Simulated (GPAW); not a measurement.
The compound is CaS (space group Fm-3m, No. 225), taken as an entry of the Crystallography Open Database, as set up for an electronic-structure calculation.

```
CELL_PARAMETERS angstrom
5.68600 0.00000 0.00000
0.00000 5.68600 0.00000
0.00000 0.00000 5.68600
ATOMIC_POSITIONS crystal
Ca 0.00000 0.00000 0.00000
S 0.50000 0.00000 0.00000
Ca 0.00000 0.50000 0.50000
S 0.50000 0.50000 0.50000
Ca 0.50000 0.00000 0.50000
S 0.00000 0.00000 0.50000
Ca 0.50000 0.50000 0.00000
S 0.00000 0.50000 0.00000
```

Bonds are taken as Ca–S below 3.2 Å. The graph is simplified in the usual way: terminal and isolated atoms are pruned, two-connected atoms become edges.

Derive the underlying net.

The result is a uninodal 6-connected, three-periodic net: Ca and S are 6-connected nodes. It is the pcu net, known from NaCl, ReO3 and the B-X framework of perovskite. It is a single net, without interpenetration.

```csv
node,links,point symbol,coordination sequence
Ca and S,6,4^12.6^3,6 18 38 66 102 146
```

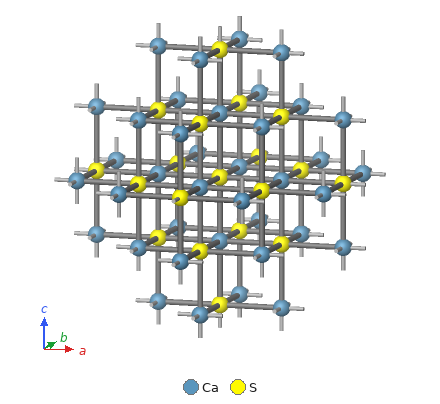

Nodes are coloured by element. Edges to nodes outside the piece are drawn as stubs.

The PBE single point behind this (2 atoms in its input) took 17 s of wall time on one thread of Arm Neoverse V1. The host was shared with other jobs, which can slow a run.
